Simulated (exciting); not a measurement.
## Energy of ZrTi along an even scaling of the cell

System: ZrTi (P4/mmm, 2 atoms in the cell).
Method: Kohn-Sham DFT of a periodic cell, PBEsol, all-electron LAPW+lo, shipped species files, no spin polarisation (exciting sodium).

The 7 runs differ only in the geometry, by an even scaling of the cell at fixed fractional positions. The structure derives from a Materials Project entry.

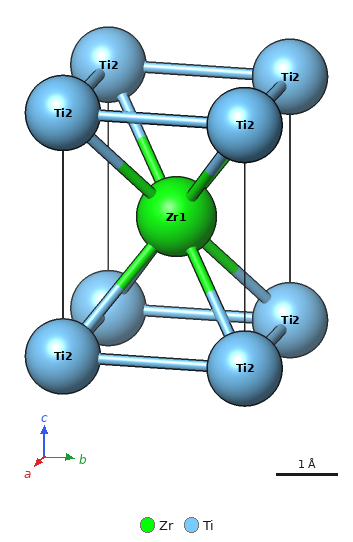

Figure 1. The structure of run 4 (ball-and-stick view of the cell of the calculation, seen slightly off an axis; atoms are numbered from 1 in the order of the input). An atom can appear more than once, as a periodic image.

## Input of run 4
```
<input>
  <title>ZrTi</title>
  <structure speciespath="./" tshift="false">
    <crystal scale="1">
      <basevect>5.880704867637 0.000000000000 0.000000000000</basevect>
      <basevect>0.000000000000 5.880704867637 0.000000000000</basevect>
      <basevect>0.000000000000 0.000000000000 7.932626185540</basevect>
    </crystal>
    <species speciesfile="Zr.xml" rmt="2.3">
      <atom coord="0.500000000000 0.500000000000 0.500000000000"/>
    </species>
    <species speciesfile="Ti.xml" rmt="2">
      <atom coord="0.000000000000 0.000000000000 0.000000000000"/>
    </species>
  </structure>
  <groundstate do="fromscratch" ngridk="9 9 6" rgkmax="9" gmaxvr="14" lmaxapw="10" lmaxmat="10" lmaxvr="8" xctype="GGA_PBE_SOL" stype="Fermi Dirac" swidth="0.00183747" nempty="18" ValenceRelativity="iora*" epsengy="1e-05" epspot="1e-05" maxscl="60" tforce="true" outputlevel="normal"/>
</input>
```

Command:
```bash
OMP_NUM_THREADS=1 exciting_smp
```

Lattice vectors (Å) and fractional positions of run 4:
```
   3.111935    0.000000    0.000000
   0.000000    3.111935    0.000000
   0.000000    0.000000    4.197765
Zr  0.500000  0.500000  0.500000
Ti  0.000000  0.000000  0.000000
```

Run 2 has the same physical settings and fractional positions; its lattice vectors (Å) are:
```
   3.069877    0.000000    0.000000
   0.000000    3.069877    0.000000
   0.000000    0.000000    4.141031
```

## Results, with one run withheld

```tsv
run	volume per atom (Å³)	free energy per atom, from the lowest run given (meV)
1	19.106	0.00
2	19.513	?
3	19.919	0.47
4	20.326	8.32
5	20.732	20.72
6	21.139	37.17
7	21.545	57.45
```

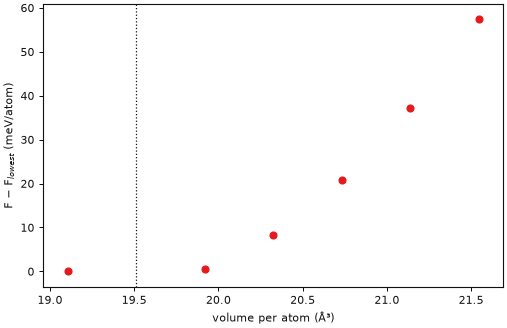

Figure 2. Free energy per atom of the runs given; the dotted line marks run 2.

Estimate the energy of run 2 from the others.

A cubic polynomial in V^(−2/3) (the Birch–Murnaghan form), fitted to the 6 runs given, misses them by at most 0.03 meV per atom. With x = V^(−2/3) − 0.13379 Å⁻², it reads F = 11.213 − 6407.6 x + 7.587e+05 x² − 1.9545e+06 x³ (meV per atom). At run 2 it gives −2.46 meV per atom, and the run itself gives −2.51. The fit has its minimum at 19.489 Å³ per atom, where V d²F/dV² gives 102 GPa. Cell shape and fractional positions are held, so this is the stiffness under even scaling; the relaxed bulk modulus wasn't computed.

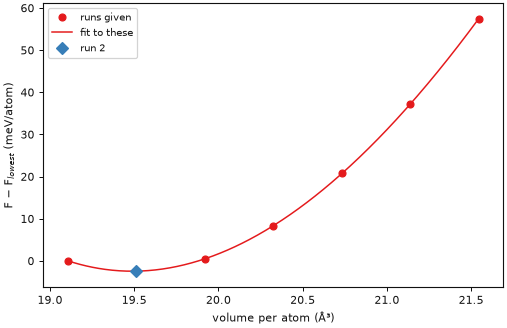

Figure 3. The fit and the withheld run.

## Some lines of the output (run 2)
```
[...]
 Total energy                               :     -4450.05243356
 Fermi energy                               :         0.37642285
 DOS at Fermi energy (states/Ha/cell)       :        94.81795750
 Absolute change in total energy   (target) :  0.234409E-04  ( 0.100000E-04)
 Total energy                               :     -4450.05242799
 Fermi energy                               :         0.37642282
 DOS at Fermi energy (states/Ha/cell)       :        94.81800580
 Absolute change in total energy   (target) :  0.556027E-05  ( 0.100000E-04)
 Total energy                               :     -4450.05242771
 Fermi energy                               :         0.37642283
 DOS at Fermi energy (states/Ha/cell)       :        94.81799349
 Absolute change in total energy   (target) :  0.288238E-06  ( 0.100000E-04)
 Total energy                               :     -4450.05242742
 DOS at Fermi energy (states/Ha/cell)       :        94.81799614
```

Wall-clock times with 2 atoms in the input: PBEsol equation of state (6 runs), 3.8 to 4.4 min each; PBEsol single point, 4.8 min. They ran on one thread of Arm Neoverse V1. The times give a sense of scale, and aren't a controlled comparison. The hosts were shared with other jobs.
